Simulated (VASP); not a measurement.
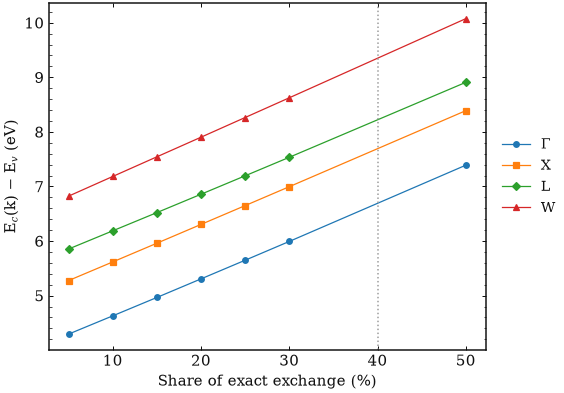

Lowest conduction level at each named k point, counted from the valence-band top at Γ. One run is left out (dotted line).

System: rocksalt KI, space group Fm-3m, 2 atoms in the primitive cell; cubic a = 7.066 Å. The share of exact exchange is varied in an unscreened hybrid of PBE base. Level of theory: VASP PAW PBE potentials, release 64 (I, K_sv), no spin polarisation, no spin-orbit coupling, 4×4×4 k mesh, 520 eV cutoff; code VASP 6.6.1.

| exact exchange | Γ (eV) | X (eV) | L (eV) | W (eV) |
| --- | --- | --- | --- | --- |
| 5 % | 4.29 | 5.28 | 5.85 | 6.82 |
| 10 % | 4.63 | 5.62 | 6.19 | 7.18 |
| 15 % | 4.97 | 5.96 | 6.52 | 7.54 |
| 20 % | 5.31 | 6.30 | 6.86 | 7.90 |
| 25 % | 5.65 | 6.65 | 7.20 | 8.26 |
| 30 % | 5.99 | 7.00 | 7.53 | 8.62 |
| 50 % | 7.39 | 8.39 | 8.91 | 10.07 |

Question: Estimate the values at 40 %.

Answer: Fits through the other points give 6.69 eV at Γ (a parabola), 7.69 eV at X (a straight line), 8.22 eV at L (a straight line) and 9.35 eV at W (a straight line). The run itself gives 6.69, 7.69, 8.22 and 9.35 eV, within 0.01 eV of the estimates.

Question: How fast do the levels move with the share?

Answer: Straight lines have slopes of +0.69 at Γ, +0.69 at X, +0.68 at L and +0.72 at W (eV for each 10 % of exact exchange).

Question: Which of these conduction levels is lowest, and does that change?

Answer: The lowest is the one at Γ, over the whole range, so among these points the gap stays direct.

The PAW data sets were made with another functional. Spin-orbit coupling is left out, which matters for I. So large a share of exact exchange usually overstates gaps.

Cost: 8 timed runs behind this (inputs of 2 atoms) took 95 s to 2.5 min of wall time each (median 2.1 min), on one MPI rank of Intel Xeon Platinum 8559C (Emerald Rapids). Launch command: `mpirun -np 1 vasp_std > vasp.out`. The hosts were shared with other jobs.
